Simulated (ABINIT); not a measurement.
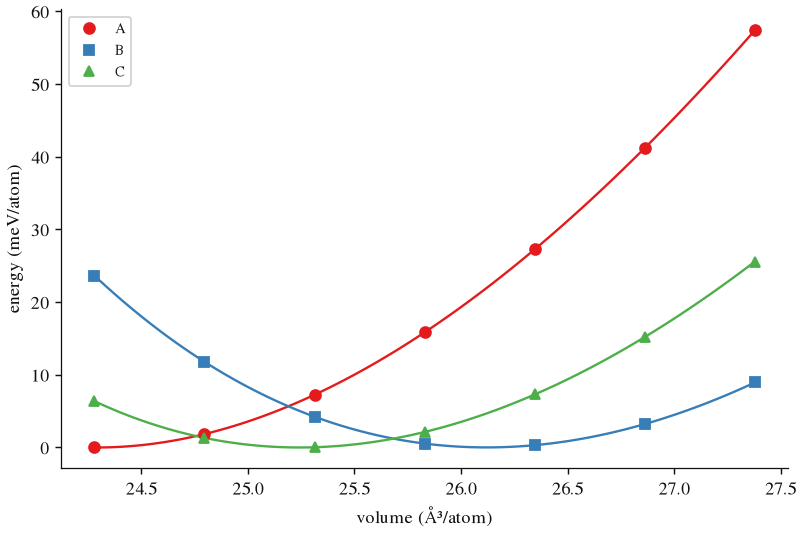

The figure shows the energy against volume, with one curve for each functional, for CaSe (space group Fm-3m). The labels are replaced by letters. In alphabetical order the cases are: LDA; PBEsol; r2SCAN.

Computed with ABINIT 10.8.3: plane-wave DFT, no spin polarisation; energies at scaled volumes of the given cell, shape and fractions fixed, counted from the fit's minimum, third-order Birch-Murnaghan fit. All runs: no spin polarisation.

k mesh 8×8×8; occupations Fermi–Dirac; smearing width 0.05 eV.

Question: Which letter stands for which functional?

Answer: A: LDA; B: r2SCAN; C: PBEsol.

Caveats: the fit and the printed pressures may not fully agree, or the minimum may lie near the end of the range (LDA); pressures at fixed basis lie under the slope of the energies.

Cost: 3 timed runs behind this (inputs of 2 atoms) needed 24 s to 2.5 min of wall time each, on 4 MPI ranks of AMD EPYC 9R45 (Zen 5) or Arm Neoverse V2. The hosts were shared with other jobs, which can slow a run.
